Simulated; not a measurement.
Consider Tl4Bi3Te8 (cell with a defect).

```xyz
15
Lattice="4.5841 -7.9398 0.0000 -4.5841 -7.9398 0.0000 0.0000 -5.2932 -7.9844" Properties=species:S:1:pos:R:3 pbc="T T T"
Tl   -0.3532   -8.6052   -0.3880
Tl   -1.9388   -8.5978   -7.5963
Tl    2.1762   -9.4688   -7.8696
Tl    0.1158  -15.6740   -0.1147
Bi    1.1460   -4.6316   -3.9922
Bi    2.0651  -14.5872   -4.0596
Bi    0.2269  -10.5556   -3.9248
Te    0.2452   -7.4886   -5.4216
Te    2.8282  -11.9024   -5.3467
Te   -1.7995  -11.6105   -6.4966
Te    0.1008  -15.8743   -5.9963
Te   -0.5362  -13.2404   -2.6376
Te   -2.5372   -9.7144   -2.5627
Te    2.1913   -9.2684   -1.9880
Te   -0.4926   -5.5925   -1.4878
```

Computed without spin polarisation.

All numbers below come from DFT PBE, scalar-relativistic, plane waves, PAW.

**What can the converged valence pseudo-density and electron localisation function tell about the bonding?**

Tl–Te (3.08 Å): ρ is about 0.25 e/Å³ halfway; the ELF peaks at about 0.65 in the valence shell of Te, 1.3 Å from its nucleus, and drops to about 0.25 between the two atoms.

**Does the calculation make it a metal, or give it a gap?**

It has no gap at the Fermi level at this level of theory.

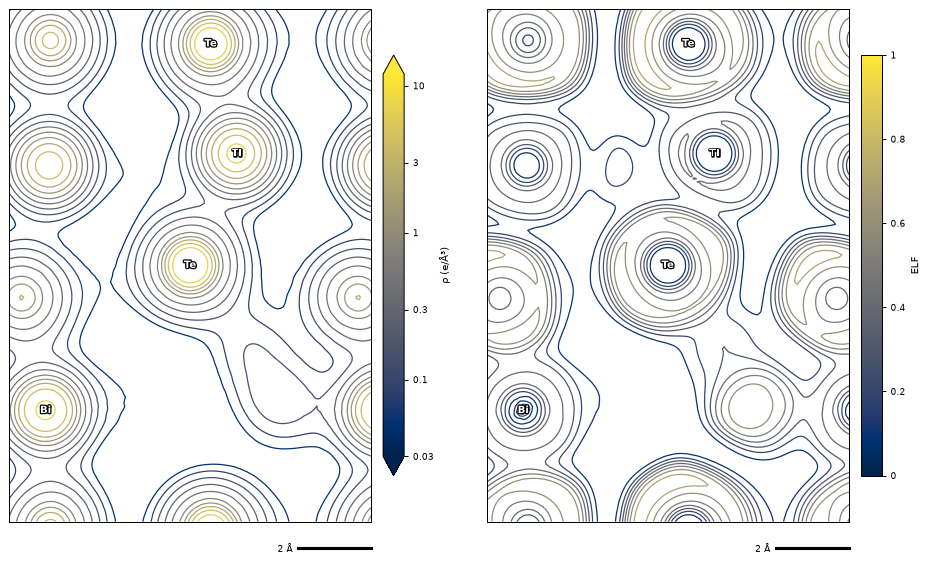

Computed valence pseudo-density and electron localisation function on the (101̄) plane of the calculation cell, in this order. Atoms just off the plane (Tl, 0.3 Å away and Te, 0.6 Å away) can leave unmarked features too.

Core electrons are frozen (PAW), and the valence fields are smoothed inside the atomic spheres.

The PBE relaxation behind this (15 atoms in its input) needed 8.5 min on 4 threads of Arm Neoverse V1, with a peak memory of 2.6 GiB. Command: `dft run input.yaml --threads 4 --pin off --max-ram 9216MiB --backend cpu --events-out ev --progress --plain --runs-dir out`. The host was shared, so the time is rough. The program was a development build.
